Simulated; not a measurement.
# Ni3Ge (Pm-3m): equation of state

Aim: energy against volume of Ni3Ge in PBE, for its equilibrium volume and stiffness.

All numbers are computed with an electronic-structure code; they aren't measurements. Logs are shortened: lines on timing, memory, paths and dates and some standing lists are left out, and cuts for length are marked.

### Step 1. The structure

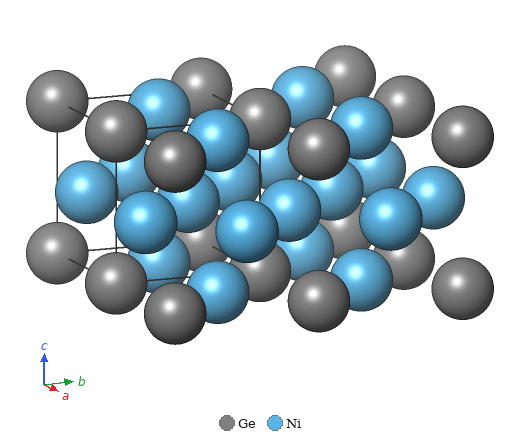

The structure, seen slightly off an axis (germanium grey, nickel blue).

The cell comes from a database or a generator and needn't be the stable form of this composition.

### Step 2. Single point, PBE, collinear spin, ferromagnetic start, 10.34 Å³/atom (volume scaled by 0.94)

File input.yaml:

```yaml
crystal:
  lattice:
    - [3.45826625, 0.0, 0.0]
    - [0.0, 3.45826625, 0.0]
    - [0.0, 0.0, 3.45826625]
  atoms:
    - { symbol: Ge, position: [0.0, 0.0, 0.0] }
    - { symbol: Ni, position: [0.5, 0.5, 0.0], spin: 1.0 }
    - { symbol: Ni, position: [0.0, 0.5, 0.5], spin: 1.0 }
    - { symbol: Ni, position: [0.5, 0.0, 0.5], spin: 1.0 }
hamiltonian:
  xc: pbe
  pseudopotentials: { kind: paw }
magnetization:
  spin_polarized: true
kpoints:
  mp_grid: { grid: [8, 8, 8] }
scf:
  occupations: { method: fermi_dirac, width: 0.05 }
output:
  forces: true
  stress: true
  eigenvalues: true
  write_density: true
  write_potential: true
  elf: true
  volumetric_format: npy
```

Potentials or basis: built-in PAW.

Started as:

```sh
$ dft run input.yaml --threads 2 --pin off --max-ram 5120MiB --backend cpu --events-out ev --progress --plain --runs-dir out
```

The program printed:

```text
Warning: RAYON_NUM_THREADS=2 ignored (pool sized by the plan → 2); use --threads N
Engine: dft, aarch64-unknown-linux-gnu
Pseudopotentials: kind: paw
Pseudopotential: Ge, paw, valence charge 14, recommended cutoff 420 eV (normal), Ge.paw
Pseudopotential: Ni, paw, valence charge 18, recommended cutoff 420 eV (normal), Ni.paw
Functional definition: PBE
  parameter kappa = 0.804
  parameter beta = 0.06672455060314922
  exchange = pbe_x(kappa = kappa, mu = beta*pi^2/3)
  correlation = pbe_c(beta = beta)
Crystal: 4 atoms, lattice volume = 41.359 Å³
Basis set: ecut = 420 eV, 799 PW (Γ), exchange–correlation on 48×48×48 points (8 copies of the dense FFT grid, shifted against one another)
Bands: 43, of which v1, the nominal top of the filled ones, is band 34 counted from 1 (33 counted from 0)
Symmetry: 48 space group operations
Space group: Pm-3m (ITA 221), of the structure as read, at distance tolerance 3.5e-5 Å
Magnetic group: BNS 221.92 (UNI 1594), of the structure as read, at distance tolerance 3.5e-5 Å
k-points: 35 of 512
Non-local potential: Ge, projectors of the file, l = 0: 2, l = 1: 2, l = 2: 3, l = 3: 1
Non-local potential: Ni, projectors of the file, l = 0: 3, l = 1: 2, l = 2: 3, l = 3: 1
PAW form: soft (Blöchl's): semilocal exchange-correlation on the pseudo side does not see the compensation charge
PAW one-centre angular grid: Ge, 590 points (default); XC on 64 Gauss nodes
PAW one-centre angular grid: Ni, 590 points (default); XC on 64 Gauss nodes
Initial density: superposition of atomic densities (chi_scale 0.1, normalization cell)
Starting moments: Σ|m| = 3 μB on 3 of 4 sites
Initial wavefunctions: pseudopotential atomic-orbital guess
Functional: x = pbe(κ = 0.804, μ = 0.2195149727645171), c = pbe(β = 0.06672455060314922)
iter 1 solved again at ethr=2.09e-3 eV; its pass at ethr=3.10e-3 eV (dr2=1.42e0 eV) is discarded
SCF iter   1: F=—  HF=-21810.552534 eV  |F-HF|=—  |Δ(HF+E_count)|=         —  Δρ=1.36e-1 (↑1.36e-1 ↓7.76e-2)  dr2=1.43e0  dr2_m=4.08e0  M=0.386 μB ∫|m|=0.559 μB  β_m=0.30  ethr=2.09e-3  ⟨swp⟩=1.2  Hψ=13700  notcnv=0
Mixer restart at iter 1: flushing history
preconditioner: auto → Kerker (q_TF=auto, 2.964 Å⁻¹)  [metal: Δε(μ)=0.006 eV  Ē_g=14.422 eV  σ=0.050 eV  W_gap=0.03  n_scr=18 (ndim 8)  ℏωp=38.3 eV  f_vac=0.000  D(μ)=3.20/eV (n_scr^D=32)]
spin=Collinear: Kerker preconditioning applied to the charge; magnetization (m = ρ↑ − ρ↓) channel mixes plain (no charge-response kernel on spin).
SCF iter   2: F=—  HF=-21811.013097 eV  |F-HF|=—  |Δ(HF+E_count)|=   4.61e-1  Δρ=9.58e-2 (↑6.96e-2 ↓9.58e-2)  dr2=6.14e-1  dr2_m=2.49e0  M=0.234 μB ∫|m|=0.381 μB  β_m=0.58  ethr=2.09e-3  ⟨swp⟩=2.1  Hψ=4463  notcnv=0
SCF iter   3: F=—  HF=-21813.981680 eV  |F-HF|=—  |Δ(HF+E_count)|=    2.97e0  Δρ=4.78e-2 (↑2.98e-2 ↓4.78e-2)  dr2=4.33e-1  dr2_m=5.35e-1  M=0.147 μB ∫|m|=0.244 μB  β_m=0.79  ethr=9.03e-4  ⟨swp⟩=2.9  Hψ=5664  notcnv=0  defer=152
SCF iter   4: F=—  HF=-21815.145578 eV  |F-HF|=—  |Δ(HF+E_count)|=    1.16e0  Δρ=3.69e-2 (↑1.87e-2 ↓3.69e-2)  dr2=9.91e-1  dr2_m=3.39e-2  M=0.039 μB ∫|m|=0.079 μB  β_m=0.77  ethr=6.36e-4  ⟨swp⟩=2.4  Hψ=4482  notcnv=0  defer=152
SCF iter   5: F=—  HF=-21814.975895 eV  |F-HF|=—  |Δ(HF+E_count)|=   1.70e-1  Δρ=6.05e-3 (↑6.05e-3 ↓2.61e-3)  dr2=1.02e-2  dr2_m=4.57e-3  M=0.022 μB ∫|m|=0.040 μB  β_m=0.81  ethr=6.36e-4  ⟨swp⟩=3.3  Hψ=5458  notcnv=0  defer=157
SCF iter   6: F=—  HF=-21814.978083 eV  |F-HF|=—  |Δ(HF+E_count)|=   2.19e-3  Δρ=5.75e-3 (↑5.75e-3 ↓4.58e-3)  dr2=2.21e-2  dr2_m=1.54e-4  M=0.012 μB ∫|m|=0.020 μB  β_m=0.84  ethr=1.50e-5  ⟨swp⟩=2.0  Hψ=5388  notcnv=0  defer=157
SCF iter   7: F=—  HF=-21814.977335 eV  |F-HF|=—  |Δ(HF+E_count)|=   7.49e-4  Δρ=1.47e-3 (↑6.17e-4 ↓1.47e-3)  dr2=1.04e-3  dr2_m=1.02e-4  M=-0.000 μB ∫|m|=0.001 μB  β_m=0.92  ethr=1.50e-5  ⟨swp⟩=2.0  Hψ=5012  notcnv=0  defer=157
SCF iter   8: F=—  HF=-21814.977671 eV  |F-HF|=—  |Δ(HF+E_count)|=   3.36e-4  Δρ=2.17e-4 (↑1.99e-4 ↓2.17e-4)  dr2=5.39e-5  dr2_m=8.19e-8  M=0.000 μB ∫|m|=0.001 μB  β_m=0.96  ethr=1.53e-6  ⟨swp⟩=2.0  Hψ=4165  notcnv=0  defer=157
SCF iter   9: F=—  HF=-21814.977666 eV  |F-HF|=—  |Δ(HF+E_count)|=   4.93e-6  Δρ=8.22e-5 (↑8.22e-5 ↓8.10e-5)  dr2=8.60e-6  dr2_m=1.02e-9  M=0.000 μB ∫|m|=0.000 μB  β_m=0.98  ethr=7.93e-8  ⟨swp⟩=2.0  Hψ=4256  notcnv=0  defer=157
SCF iter  10: F=—  HF=-21814.977665 eV  |F-HF|=—  |Δ(HF+E_count)|=   9.44e-7  Δρ=7.49e-6 (↑7.29e-6 ↓7.49e-6)  dr2=1.14e-7  dr2_m=1.63e-10  M=-0.000 μB ∫|m|=0.000 μB  β_m=0.99  ethr=1.26e-8  ⟨swp⟩=2.0  Hψ=4045  notcnv=0  defer=157
SCF iter  11: F=—  HF=-21814.977665 eV  |F-HF|=—  |Δ(HF+E_count)|=   2.23e-8  Δρ=1.20e-5 (↑1.20e-5 ↓1.12e-5)  dr2=1.54e-7  dr2_m=6.44e-11  M=-0.000 μB ∫|m|=0.000 μB  β_m=0.99  ethr=1.67e-10  ⟨swp⟩=2.0  Hψ=4933  notcnv=0  defer=157
SCF iter  12: F=-21814.977665 eV  HF=-21814.977665 eV  |F-HF|=4.17e-9  |Δ(HF+E_count)|=   2.42e-8  Δρ=2.09e-6 (↑2.09e-6 ↓1.65e-6)  dr2=4.12e-9  dr2_m=2.26e-11  M=-0.000 μB ∫|m|=0.000 μB  ethr=1.47e-10  ⟨swp⟩=11.1  Hψ=18911  notcnv=0
SCF 1 converged in 12 iterations: F = -21814.977665 eV  dr2 = 4.12e-9
WARN: the starting moments were not kept: the SCF closed with an absolute magnetisation of 9.7e-6 μB, where they sum to 3 μB in size (3 sites). That is at most 0.1 of that sum. Measured as dr2_m measures the in/out step, that magnetisation stands 7.0e-11 eV from none, at or under the dr2_threshold of 1.0e-7 eV: it is no larger than a step whose dr2_m would equal this threshold. The system may hold no moment; this SCF shows only that its start led to no more than that. To try another start: raise the starting moments (crystal.atoms[].spin, magnetization.per_species, magnetization.initial_magnetization, or on a non-collinear deck that types none of these the spinor_matrix: blocks that start its atoms; where the total moment is fixed, keep their sum and leave initial_magnetization as it is; typed ones take the place of any that the run laid by itself, positive ones on a crystal's lanthanoids without a Hubbard term where scf.initial_density.shell_occupations: [] is typed) or, if the notice of its spin-set hold's release reads "site moments contracting" or "site moments show no strong build", lengthen the hold (scf.mixing.spin_hold: { on: { confirm: 4 } }). Each may lead to a state that holds a moment. A second SCF, from the converged charge density, with the starting moments and any scf.initial_density.shell_occupations laid on it anew, would have followed, and was not run: the deck does not ask for one (magnetization.retry_lost_moments is false, the default). To let it run, set magnetization.retry_lost_moments: true and run the deck again, where that key's refused combinations let it; where memory then withholds it, that run's warning says so.
SCF converged after 12 iterations
Magnetization: -0.0000 μB (34.0000 up, 34.0000 down)
Absolute magnetization: 0.0000 μB (∫|ρ↑−ρ↓|, with the PAW one-centre terms)
Spin contamination: 0.0000 ħ² per cell (⟨S²⟩ above its minimum at these occupations)
Per-site moments (μB) at R_I (Å): [(2.2255530763983738e-7, 1.0087124505659737), (-2.5477539267990853e-6, 1.0087124505659737), (-2.547753926998161e-6, 1.0087124505659737), (-2.547753927217675e-6, 1.0087124505659737)]
Free energy (F): -21814.977665 eV
Harris-Foulkes:  -21814.977665 eV  (|F-HF|=4.17e-9)
Internal energy: -21814.960240 eV  (E = F + TS)
E sigma→0 (E₀):  -21814.968953 eV
Entropy (-TS):   -0.017424 eV (-4.356 meV/atom)
Fermi energy:    20.215663 eV
--- Per-component energies (eV) ---
  E_band       = -742.533580
  E_kinetic    = 974.017527
  E_local      = -11810.257417  (includes V_loc(G=0)·N_el)
  E_nonlocal   = 2332.111489
  E_hartree    = 5031.321443
  E_xc         = -335.811679
  E_vxc        = -400.754853  (∫ρ·V_xc dr)
  E_paw        = -6915.643667  (= ΣΔE_a)
  E_vpaw       = -1900.287375  (= ΣTr[D̂ρ^β])
  E_aug_tail   = 0.001734  (compensation charges beyond the density's cutoff)
  E_ewald      = -11090.699671
  E_smearing   = -0.017424  (= −TS)
  E_closure    = 0.000000  (closes the sum)
  Σ components = -21814.977665   (vs F -21814.977665, Δ=0.00e0)
--- Forces (eV/Å), atoms counted from 1 ---
  atom   1  Ge    -0.00000000    -0.00000000     0.00000000
  atom   2  Ni    -0.00000000    -0.00000000     0.00000000
  atom   3  Ni     0.00000000    -0.00000000     0.00000000
  atom   4  Ni    -0.00000000    -0.00000000    -0.00000000
  max |Σ_I F_I| component: 5.13e-29 eV/Å
--- Stress (GPa, compression-positive) ---
       24.927755       0.000000       0.000000
       -0.000000      24.927755       0.000000
       -0.000000       0.000000      24.927755
  P = ⅓ Tr σ = 24.9278 GPa (249.278 kbar)
--- Band table (eV; the first three rows and the last of 70) ---
  k-point 0 ↑: bands = ["-83.0417", "-82.9982", "-82.9982", "-43.5337", "-43.5337", "-43.5337", "-43.4645", "-43.4645", "-43.4645", "-43.2876", "-43.2876", "-43.2876", "-4.5564", "-4.5564", "-4.5373", "-4.5373", "-4.5373", "7.0847", "14.8967", "16.0252", "16.0252", "16.4788", "16.4788", "16.4788", "18.6159", "18.6159", "18.6159", "19.1076", "19.1076", "19.1076", "19.5559", "19.5559", "19.8986", "20.2543", "20.2543", "20.2543", "24.7265", "27.4359", "27.4359", "31.1908", "31.1908", "31.1908", "34.2137"]
  k-point 1 ↑: bands = ["-83.0402", "-82.9996", "-82.9982", "-43.5302", "-43.5302", "-43.5290", "-43.4657", "-43.4657", "-43.4649", "-43.2931", "-43.2900", "-43.2900", "-4.5554", "-4.5514", "-4.5372", "-4.5372", "-4.5370", "7.2720", "14.9068", "15.7087", "16.1557", "16.4481", "16.4481", "16.5257", "18.1904", "18.1904", "18.5598", "18.6025", "19.3653", "19.3653", "19.5334", "19.5547", "19.8159", "20.2545", "20.6159", "20.6159", "25.1649", "27.4117", "28.1111", "30.6833", "30.7286", "30.7286", "33.5338"]
  k-point 2 ↑: bands = ["-83.0361", "-83.0037", "-82.9981", "-43.5210", "-43.5210", "-43.5167", "-43.4691", "-43.4691", "-43.4657", "-43.3073", "-43.2958", "-43.2958", "-4.5531", "-4.5394", "-4.5369", "-4.5369", "-4.5364", "7.8116", "14.1306", "15.5365", "16.3370", "16.3370", "16.5143", "16.6510", "17.8687", "17.8687", "18.1551", "18.4122", "19.2321", "19.2321", "19.3068", "19.4865", "19.6382", "20.2551", "21.7036", "21.7036", "25.4585", "27.3432", "29.0331", "29.1572", "29.1572", "31.0680", "32.2926"]
  k-point 34 ↓: bands = ["-83.0125", "-83.0125", "-83.0125", "-43.5599", "-43.5599", "-43.5599", "-43.4856", "-43.4014", "-43.4014", "-43.4014", "-43.2523", "-43.2523", "-4.5535", "-4.5535", "-4.5535", "-4.5063", "-4.5063", "10.8216", "15.7620", "15.7620", "15.7620", "16.0701", "16.0701", "16.0701", "17.8151", "17.8151", "17.8151", "18.7264", "18.7264", "18.7264", "18.9354", "18.9354", "19.4972", "19.9961", "19.9961", "19.9961", "21.1422", "24.7305", "24.7305", "24.7305", "38.3958", "38.3958", "38.3958"]
```

Run time: 12 s. Hardware: 2 threads of Arm Neoverse N1, shared host; peak memory 0.43 GiB.

What came out:

- Free energy: -21814.9777 eV
- Pressure: 24.9 GPa
- Band gap on the k mesh: none (metal or under the smearing width)
- Net moment: 0.00 μB per cell
- Absolute moment: 0.00 μB per cell

Caveat: the starting moments weren't kept.

### Step 3. Single point, PBE, collinear spin, ferromagnetic start, 10.56 Å³/atom (volume scaled by 0.96)

input.yaml: that of step 2 with these lines changed.

```diff
@@ -2,5 +2,5 @@
   lattice:
-    - [3.45826625, 0.0, 0.0]
-    - [0.0, 3.45826625, 0.0]
-    - [0.0, 0.0, 3.45826625]
+    - [3.4826210401, 0.0, 0.0]
+    - [0.0, 3.4826210401, 0.0]
+    - [0.0, 0.0, 3.4826210401]
   atoms:
@@ -23,5 +23 @@
   eigenvalues: true
-  write_density: true
-  write_potential: true
-  elf: true
-  volumetric_format: npy
```

Potentials or basis: built-in PAW.

Started as:

```sh
$ dft run input.yaml --threads 2 --pin off --max-ram 5120MiB --backend cpu --events-out ev --progress --plain --runs-dir out
```

Wall time 9.6 s (2 threads of Arm Neoverse N1, shared host); peak memory 0.43 GiB.

It converged, with:

```
Free energy            : -21815.0974 eV
Pressure               : 18.8 GPa
Band gap on the k mesh : none (metal or under the smearing width)
Net moment             : 0.00 μB per cell
Absolute moment        : 0.00 μB per cell
```

Caveat: the starting moments weren't kept.

### Step 4. Single point, PBE, collinear spin, ferromagnetic start, 10.78 Å³/atom (volume scaled by 0.98)

input.yaml: that of step 3 with these lines changed.

```diff
@@ -2,5 +2,5 @@
   lattice:
-    - [3.4826210401, 0.0, 0.0]
-    - [0.0, 3.4826210401, 0.0]
-    - [0.0, 0.0, 3.4826210401]
+    - [3.5066398753, 0.0, 0.0]
+    - [0.0, 3.5066398753, 0.0]
+    - [0.0, 0.0, 3.5066398753]
   atoms:
```

Started as:

```sh
$ dft run input.yaml --threads 2 --pin off --max-ram 5120MiB --backend cpu --events-out ev --progress --plain --runs-dir out
```

It took 9.8 s on 2 threads of Arm Neoverse N1, shared host; peak memory 0.44 GiB.

It converged, with:

| Property | Result |
| --- | --- |
| Free energy | -21815.1854 eV |
| Pressure | 13.3 GPa |
| Band gap on the k mesh | none (metal or under the smearing width) |
| Net moment | 0.00 μB per cell |
| Absolute moment | 0.00 μB per cell |

Caveat: the starting moments weren't kept.

### Step 5. Single point, PBE, collinear spin, ferromagnetic start, 11.00 Å³/atom

input.yaml: that of step 4 with these lines changed.

```diff
@@ -2,5 +2,5 @@
   lattice:
-    - [3.5066398753, 0.0, 0.0]
-    - [0.0, 3.5066398753, 0.0]
-    - [0.0, 0.0, 3.5066398753]
+    - [3.5303341067, 0.0, 0.0]
+    - [0.0, 3.5303341067, 0.0]
+    - [0.0, 0.0, 3.5303341067]
   atoms:
```

Started as:

```sh
$ dft run input.yaml --threads 2 --pin off --max-ram 5120MiB --backend cpu --events-out ev --progress --plain --runs-dir out
```

It took 10 s on 2 threads of Arm Neoverse N1, shared host; peak memory 0.44 GiB.

The run converged. Its results:

```yaml
Free_energy: -21815.2451 eV
Pressure: 8.5 GPa
Band_gap_on_the_k_mesh: none (metal or under the smearing width)
Net_moment: 0.00 μB per cell
Absolute_moment: 0.00 μB per cell
```

Caveat: the starting moments weren't kept.

### Step 6. Single point, PBE, collinear spin, ferromagnetic start, 11.22 Å³/atom (volume scaled by 1.02)

input.yaml: that of step 5 with these lines changed.

```diff
@@ -2,5 +2,5 @@
   lattice:
-    - [3.5303341067, 0.0, 0.0]
-    - [0.0, 3.5303341067, 0.0]
-    - [0.0, 0.0, 3.5303341067]
+    - [3.5537144841, 0.0, 0.0]
+    - [0.0, 3.5537144841, 0.0]
+    - [0.0, 0.0, 3.5537144841]
   atoms:
```

Potentials or basis: built-in PAW.

Started as:

```sh
$ dft run input.yaml --threads 2 --pin off --max-ram 5120MiB --backend cpu --events-out ev --progress --plain --runs-dir out
```

It took 10 s on 2 threads of Arm Neoverse N1, shared host; peak memory 0.44 GiB.

Results (log left out):

```
Free energy            : -21815.2793 eV
Pressure               : 4.1 GPa
Band gap on the k mesh : none (metal or under the smearing width)
Net moment             : 0.00 μB per cell
Absolute moment        : 0.00 μB per cell
```

Caveat: the starting moments weren't kept.

### Step 7. Single point, PBE, collinear spin, ferromagnetic start, 11.44 Å³/atom (volume scaled by 1.04)

input.yaml: that of step 6 with these lines changed.

```diff
@@ -2,5 +2,5 @@
   lattice:
-    - [3.5537144841, 0.0, 0.0]
-    - [0.0, 3.5537144841, 0.0]
-    - [0.0, 0.0, 3.5537144841]
+    - [3.5767911988, 0.0, 0.0]
+    - [0.0, 3.5767911988, 0.0]
+    - [0.0, 0.0, 3.5767911988]
   atoms:
```

Started as:

```sh
$ dft run input.yaml --threads 2 --pin off --max-ram 5120MiB --backend cpu --events-out ev --progress --plain --runs-dir out
```

Run time: 10 s. Hardware: 2 threads of Arm Neoverse N1, shared host; peak memory 0.44 GiB.

Results (log left out):

```yaml
Free_energy: -21815.2909 eV
Pressure: 0.2 GPa
Band_gap_on_the_k_mesh: none (metal or under the smearing width)
Net_moment: 0.00 μB per cell
Absolute_moment: 0.00 μB per cell
```

Caveat: the starting moments weren't kept.

### Step 8. Single point, PBE, collinear spin, ferromagnetic start, 11.66 Å³/atom (volume scaled by 1.06)

input.yaml: that of step 7 with these lines changed.

```diff
@@ -2,5 +2,5 @@
   lattice:
-    - [3.5767911988, 0.0, 0.0]
-    - [0.0, 3.5767911988, 0.0]
-    - [0.0, 0.0, 3.5767911988]
+    - [3.5995739226, 0.0, 0.0]
+    - [0.0, 3.5995739226, 0.0]
+    - [0.0, 0.0, 3.5995739226]
   atoms:
@@ -23 +23,5 @@
   eigenvalues: true
+  write_density: true
+  write_potential: true
+  elf: true
+  volumetric_format: npy
```

Started as:

```sh
$ dft run input.yaml --threads 2 --pin off --max-ram 5120MiB --backend cpu --events-out ev --progress --plain --runs-dir out
```

It took 15 s on 2 threads of Arm Neoverse N1, shared host; peak memory 0.44 GiB.

The run converged. Its results:

| Quantity | Value |
| --- | --- |
| Free energy | -21815.2823 eV |
| Pressure | -3.3 GPa |
| Band gap on the k mesh | none (metal or under the smearing width) |
| Net moment | 0.00 μB per cell |
| Absolute moment | 0.00 μB per cell |

Caveat: the starting moments weren't kept.

### Step 9. Equation of state, PBE, collinear spin, ferromagnetic start

Potentials or basis: built-in PAW.

No new run: the results of the series are fitted here.

What came out:

```yaml
Equilibrium_volume: 11.45 Å³/atom
Bulk_modulus: 190 GPa
Pressure_derivative_of_the_bulk_modulus: 4.8
```

Energy against volume, from the lowest point:
```csv
volume (Å³/atom),energy (meV/atom)
10.340,78.32
10.560,48.38
10.780,26.37
11.000,11.47
11.220,2.91
11.440,0.00
11.660,2.15
```

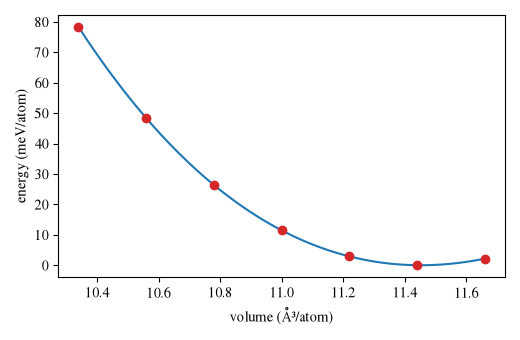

E(V) and its fit.
